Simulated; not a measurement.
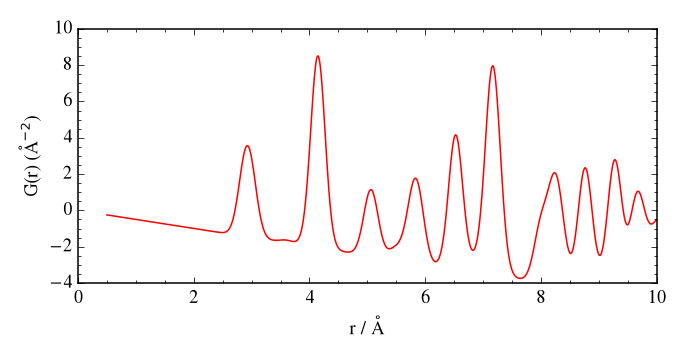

The curve is a calculated X-ray PDF: distances of the static structure, each pair weighted by the product of the atomic numbers (X-ray weights at Q = 0), broadened by Gaussians with σ = 0.12 Å.

Candidate structures:

A. 
```
CELL_PARAMETERS angstrom
15.49670 0.00000 0.00000
0.00000 4.21291 0.00000
-7.45688 0.00000 9.51353
ATOMIC_POSITIONS crystal
I 0.65374 0.00000 0.18251
I 0.34626 0.00000 0.81749
Te 0.92917 0.00000 0.16817
Te 0.07083 0.00000 0.83183
I 0.11073 0.00000 0.44839
I 0.88927 0.00000 0.55161
Te 0.80659 0.50000 0.18592
Te 0.19341 0.50000 0.81408
I 0.15374 0.50000 0.18251
I 0.84626 0.50000 0.81749
Te 0.42917 0.50000 0.16817
Te 0.57083 0.50000 0.83183
I 0.61073 0.50000 0.44839
I 0.38927 0.50000 0.55161
Te 0.30659 0.00000 0.18592
Te 0.69341 0.00000 0.81408
```

B. 
```
CELL_PARAMETERS angstrom
4.12987 0.00000 0.00000
-2.06493 3.57657 0.00000
0.00000 0.00000 13.71145
ATOMIC_POSITIONS crystal
Te 0.33333 0.66667 0.25000
Te 0.66667 0.33333 0.75000
Te 0.00000 0.00000 0.00000
Te 0.00000 0.00000 0.50000
Sc 0.33333 0.66667 0.61830
Sc 0.66667 0.33333 0.11830
Sc 0.33333 0.66667 0.88170
Sc 0.66667 0.33333 0.38170
```

All cells are a calculation's input based on an entry of the Crystallography Open Database (the cell may be rescaled by a few per cent).

### Which candidate gives this PDF?

Candidate B, ScTe, P6_3/mmc (first clear peaks at 2.93 Å (Te–Sc) and 4.15 Å (Te–Te)). A would give first clear peaks at 2.94 Å (I–Te, Te–Te) and 3.57 Å (I–I, Te–Te).

Timing: of two timed runs behind this (inputs of 8 atoms), the shorter took 2.6 min of wall time and the longer 7.7 min, on 2 threads of Arm Neoverse V1 or Arm Neoverse V2. Launch command: `dft run input.yaml --threads 2 --pin off --max-ram 2560MiB --backend cpu --events-out ev --progress --plain --runs-dir out`. The hosts were shared, so the times are rough. The program was a development build.
